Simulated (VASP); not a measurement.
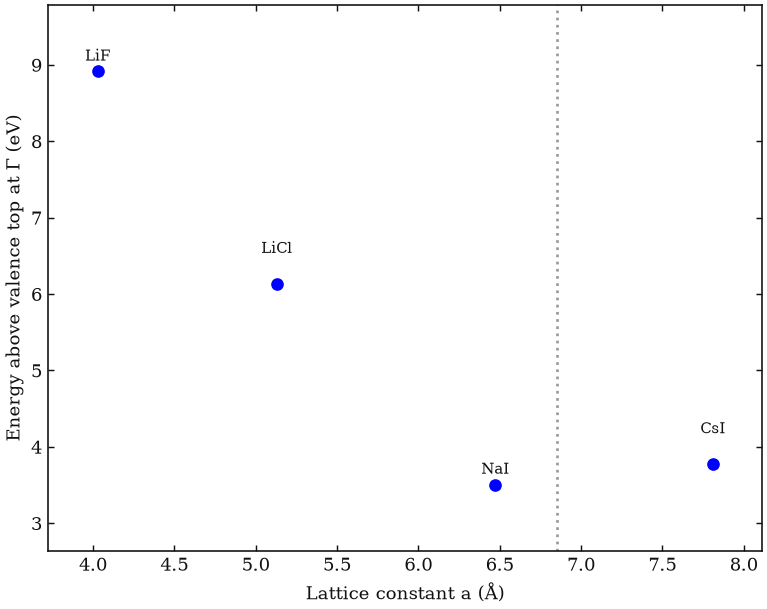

Lowest conduction level at Γ, counted from the valence-band top at Γ, for five rocksalt crystals against the lattice constant, each in its database cell. All by VASP with PBEsol, without spin-orbit coupling, no moments; potentials: VASP PAW PBE potentials, release 64 (F, Li_sv) (LiF); VASP PAW PBE potentials, release 64 (Cl, Li_sv) (LiCl); VASP PAW PBE potentials, release 64 (I, Na_pv) (NaI); VASP PAW PBE potentials, release 64 (Rb_sv, Br) (RbBr); VASP PAW PBE potentials, release 64 (Cs_sv, I) (CsI).

| compound | a (Å) | k mesh | Γ (eV) |
| --- | --- | --- | --- |
| LiF | 4.028 | 12×12×12 | 8.92 |
| LiCl | 5.130 | 10×10×10 | 6.14 |
| NaI | 6.473 | 7×7×7 | 3.51 |
| CsI | 7.810 | 6×6×6 | 3.78 |

Question: RbBr (a = 6.854 Å, dotted line) is left out. Estimate its value at Γ.

Answer: A straight line through the other values at Γ gives 4.19 eV. The run gives 4.21 eV at Γ, so the line is within 0.02 eV, though it misses the compounds that it was fitted to by up to 1.22 eV.

Question: Does the value at Γ follow the lattice constant?

Answer: Loosely: it tends to fall by about 1.4 eV per Å (correlation −0.92). More than one element changes from compound to compound, so size isn't the only cause. The lowest value is 3.51 eV (NaI) and the highest 8.92 eV (LiF).

The PAW data sets were made with another functional. LDA, GGA and most meta-GGA functionals understate gaps. Spin-orbit coupling is left out, which matters for Cs, I and Br. The usual form of CsI is CsCl-type. The cell was derived from a database entry in an earlier step, so it needn't be the measured one. The cells aren't all at rest for this functional, so they lie at different pressures.

Cost: 5 timed runs behind this (inputs of 2 atoms) took 11 s to 2.1 min of wall time each (median 35 s), on one MPI rank of various AMD EPYC and Intel Xeon processors. Among them: PBEsol single point, 15 s; PBEsol band structure (3 runs), 11 to 65 s each. Launch command: `mpirun -np 1 vasp_std > vasp.out`. This isn't a like-for-like benchmark. The hosts were shared, so the times are rough.
